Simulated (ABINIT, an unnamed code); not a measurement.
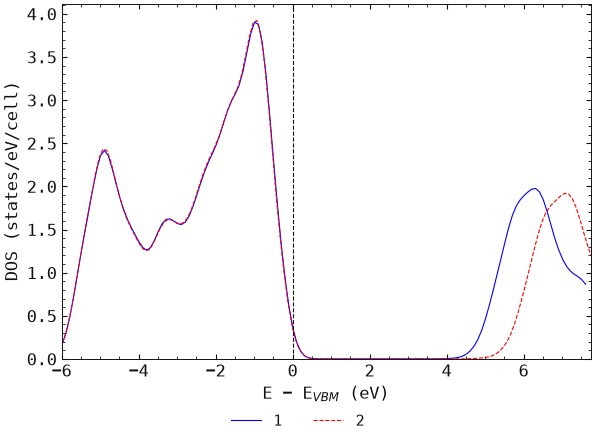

Total densities of states of wurtzite AlN, space group P6_3mc (No. 186), 4 atoms in the cell (a = 3.113 Å, c = 4.981 Å (hexagonal axes)), by two methods on the same cell. The DOS curves are built from the levels of the k mesh with Gaussians 0.55 eV wide, which also blur the band edges; ripples of that width can come from the mesh. Each is counted from its own valence-band top.

Which curve is which? The methods: r2SCAN (unnamed-code LAPW), AM05 (ABINIT).

Answer. 1 is AM05 (ABINIT); 2 is r2SCAN (unnamed-code LAPW). AM05 (ABINIT) gives a gap of 4.18 eV and r2SCAN (unnamed-code LAPW) gives a gap of 4.88 eV.

Settings. AM05 (ABINIT): JTH PAW PBE v2.0, no spin polarisation, no spin-orbit coupling, 10×10×6 k mesh, 680 eV cutoff, Fermi-Dirac smearing of 0.05 eV (ABINIT). r2SCAN (unnamed-code LAPW): all-electron LAPW, no spin polarisation, no spin-orbit coupling, 10×10×6 k mesh, Fermi-Dirac smearing of 0.05 eV (unnamed code).

Gaps are the smallest over all k points computed. The two runs differ in program as well. LDA, GGA and most meta-GGA functionals understate gaps. AM05 (ABINIT): the PAW data sets were made with another functional.

Wall-clock times with 4 atoms in the input: r2SCAN band structure in the unnamed code, 22 s on 2 threads of Arm Neoverse V2. The times give a sense of scale. The hosts were shared with other jobs. The unnamed code was a development build.
